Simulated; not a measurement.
Here is a crystal structure:

```cif
data_structure
_symmetry_space_group_name_H-M 'P 1'
_symmetry_Int_Tables_number 1
_cell_length_a 4.1656
_cell_length_b 4.1656
_cell_length_c 4.1656
_cell_angle_alpha 90.000
_cell_angle_beta 90.000
_cell_angle_gamma 90.000
_cell_volume 72.28
loop_
_atom_site_label
_atom_site_type_symbol
_atom_site_fract_x
_atom_site_fract_y
_atom_site_fract_z
_atom_site_occupancy
Au1 Au 0.00000 0.00000 0.00000 1
Au2 Au 0.00000 0.50000 0.50000 1
Au3 Au 0.50000 0.00000 0.50000 1
Au4 Au 0.50000 0.50000 0.00000 1
```

> Before looking at a picture, describe the arrangement of atoms.

The element is gold. It takes space group Fm-3m (No. 225) on a face-centred cubic lattice. The structure is of the kind named face-centred cubic (Cu type). The cell holds four atoms. Each Au atom is coordinated by twelve Au in a cuboctahedral arrangement at 2.95 Å. The bonds build a three-dimensional framework.

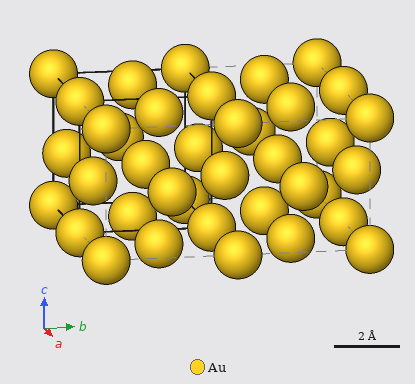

We look at a spheres-only model of the crystal slightly off an axis. A block of 2×2×1 cells is shown, with one conventional unit cell in solid outline. Colours: gold yellow.

The starting point was a structure listed in the Materials Project. Later steps of the study changed the cell or its atoms. It was run through an electronic-structure code as a DFT input.

At this level of theory the cell isn't at rest (stretched, at -4 GPa), so its distances can differ from those at equilibrium, the more so the softer the solid.

Timing: the r2SCAN single point behind this (2 atoms in its input) took 39 s on one thread of Arm Neoverse V2, with a peak memory of 0.6 GiB. Command: `dft run input.yaml --threads 1 --pin off --max-ram 2560MiB --backend cpu --events-out ev --progress --plain --runs-dir out`. The host was shared with other jobs. The program was a development build.
